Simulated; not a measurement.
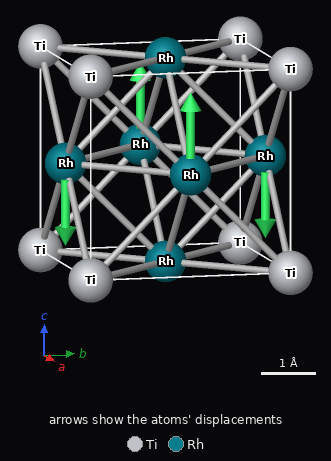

Normal modes of solid TiRh₃, at the zone centre. The optical levels lie at 159 (×3), 168 (×3), 212 (×3) cm⁻¹. One mode is drawn. The green arrows are the displacements of the atoms (eigenvector over the root of the mass), of arbitrary overall length and sign. A ball-and-stick model of the cell of the calculation, seen slightly off an axis.

All numbers below come from an electronic-structure code, DFT PBE, scalar-relativistic, plane waves, PAW. Set-up: plane-wave cutoff 420 eV; k-point mesh 12 × 12 × 12; occupations fermi dirac; smearing width 0.15 eV; no spin polarisation.

The frequencies depend somewhat on the k-mesh and the smearing.

**To which level does it belong?**

The level at 159 cm⁻¹. This is the T₂u mode (triply degenerate; one member of the set is drawn), the lowest optical level, silent by symmetry (neither infrared- nor Raman-active). The Ti atoms stay at rest; all motion is along c; atoms of one kind move against one another, with no net shift of their sublattice.

The PBE phonon run behind this took 9 min (wall time) on one thread of Intel Xeon Platinum 8259CL (Skylake/Cascade Lake), with a peak memory of 1.9 GiB. The host was shared, so the time is rough. The program was a development build.
